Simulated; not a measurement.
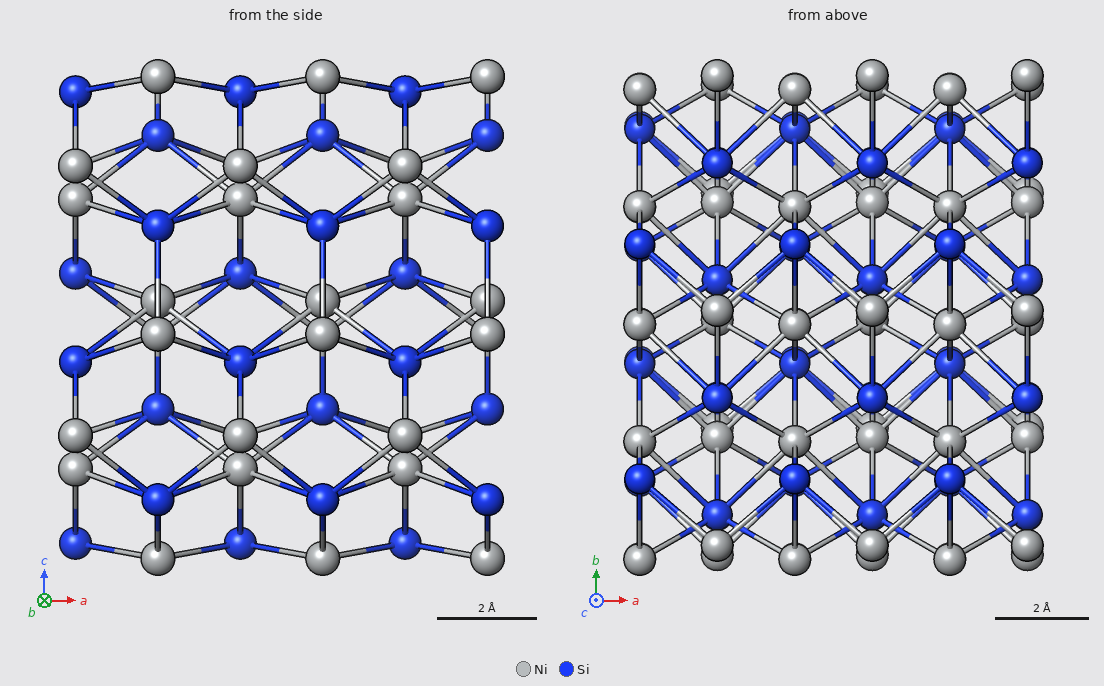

A ball-and-stick picture of a periodic slab, seen from the side and from above. The surface normal points up in side views; the vacuum is left out. 3×2 cells are drawn in the plane, with atoms at the edges repeated.

The cell holds 8 Si, 8 Ni. The slab was cut from bulk SiNi (Pnma).

> What is the slab's thickness, atom centre to atom centre?

About 10 Å from the lowest to the highest atom.

> What facet is shown?

(0 0 1).

The calculation: DFT PBEsol, scalar-relativistic, plane waves, PAW, with 420 eV cutoff, k-grid 10×7×1, Gaussian smearing of 0.1 eV, no spin polarisation (a spin-restricted run, not always the ground state).

> How much energy takes an electron from the Fermi level to the vacuum on each side?

4.44 eV on both faces.

Origin of the cell: a structure based on an entry of the Crystallography Open Database, from which, or from its relaxed cell, a slab was cut. The atoms were relaxed in a fixed cell with DFT PBEsol, scalar-relativistic, plane waves, PAW.

The PBEsol relaxation behind this (16 atoms in its input) needed 3.4 min on 2 threads of Intel Xeon 6975P-C (Granite Rapids), with a peak memory of 1.3 GiB. The host was shared, so the time is rough. The program was a development build.
